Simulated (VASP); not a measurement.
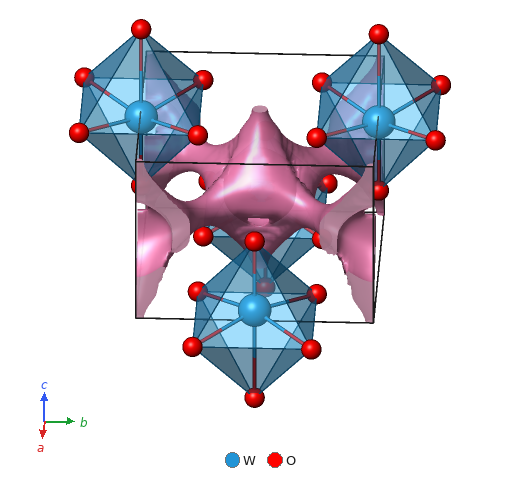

Bond-valence mismatch map for Mg2+ in WO3 in space group P4/nmm: the pink surface encloses the points where |V − 2| < 0.6 v.u. (1×1×1 cells, view from a free direction). Pale faces close the region where the drawn box cuts it.

At each point the valence sum V of a Mg2+ ion is computed from the anions within 5 Å (s = exp((R0 − d)/b), R0 fitted to published crystal structures with b = 0.37 Å; R0: Mg2+–O 1.677 Å). Points too close to the other cations are excluded (2.2 Å from W). Mg2+ is a guest here, not part of the formula. This is an empirical screen for pathways, not an energy calculation.

Origin of the cell: an entry of the Crystallography Open Database, as set up for an electronic-structure calculation.

```cif
data_structure
_symmetry_space_group_name_H-M 'P4/nmm:1'
_symmetry_Int_Tables_number 129
_cell_length_a 5.3031
_cell_length_b 5.3031
_cell_length_c 3.9348
_cell_angle_alpha 90.000
_cell_angle_beta 90.000
_cell_angle_gamma 90.000
_cell_volume 110.66
loop_
_atom_site_label
_atom_site_type_symbol
_atom_site_symmetry_multiplicity
_atom_site_Wyckoff_symbol
_atom_site_fract_x
_atom_site_fract_y
_atom_site_fract_z
_atom_site_occupancy
W1 W 2 c 0.00000 0.50000 0.06640 1
O1 O 2 c 0.00000 0.50000 0.50600 1
O2 O 4 d 0.25000 0.25000 0.00000 1
```

How are the low-mismatch regions connected?

Answer. The regions form a three-dimensional network.

At which mismatch do paths open?

Answer. From a mismatch of about 0.20 v.u. the regions form a two-dimensional network in layers parallel to (001). From a mismatch of about 0.45 v.u. the regions form a three-dimensional network. These are grid estimates, good to about 0.1 v.u.

Timing: the PBE single point behind this (8 atoms in its input) took 87 s on one MPI rank of Intel Xeon Platinum 8259CL (Skylake/Cascade Lake). The command was `mpirun -np 1 vasp_std > vasp.out`. The host was shared with other jobs.
